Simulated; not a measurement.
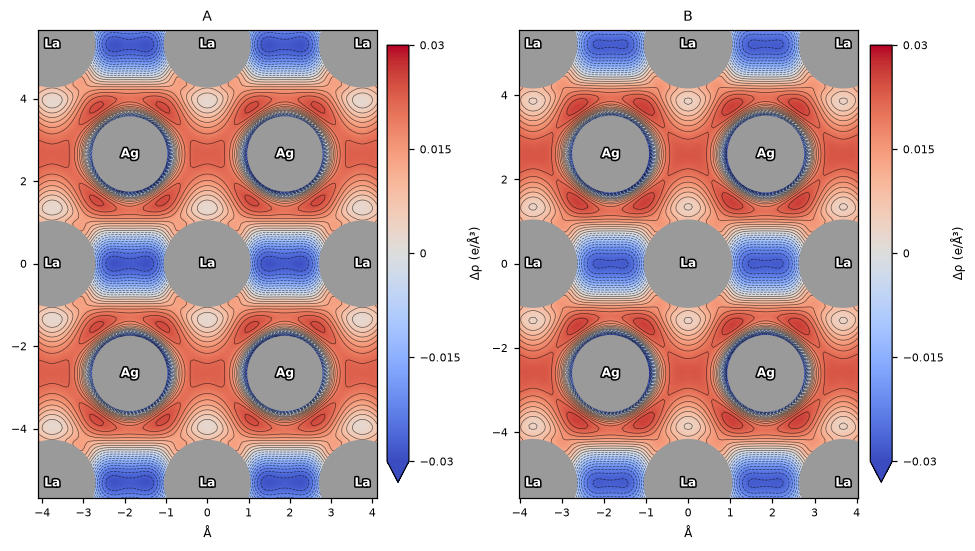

LaAg: deformation density on the (101̄) plane of the conventional cell at two volumes, with the same fractional coordinates and one colour scale. Grey discs cover the cores. Panel B has 94 % of the volume of panel A.

Space group Pm-3m.

These are results of an electronic-structure code, DFT PBE, scalar-relativistic, plane waves, PAW, not measurements.

What changes between the database cell and the scaled one?

Answer. From A to B, Ag–La goes from 3.26 to 3.19 Å, and Δρ at its midpoint stays at +0.02 e/Å³.
The pressure is 3.3 GPa in A and 7.6 GPa in B.
The rearranged charge is 0.22 e an atom in A and 0.22 e in B.

Run times: 18 s (base cell) and 16 s (scaled cell), on 1 thread of Intel(R) Xeon(R) Platinum 8259CL CPU @ 2.50GHz (Skylake/Cascade Lake), with other jobs on the host.
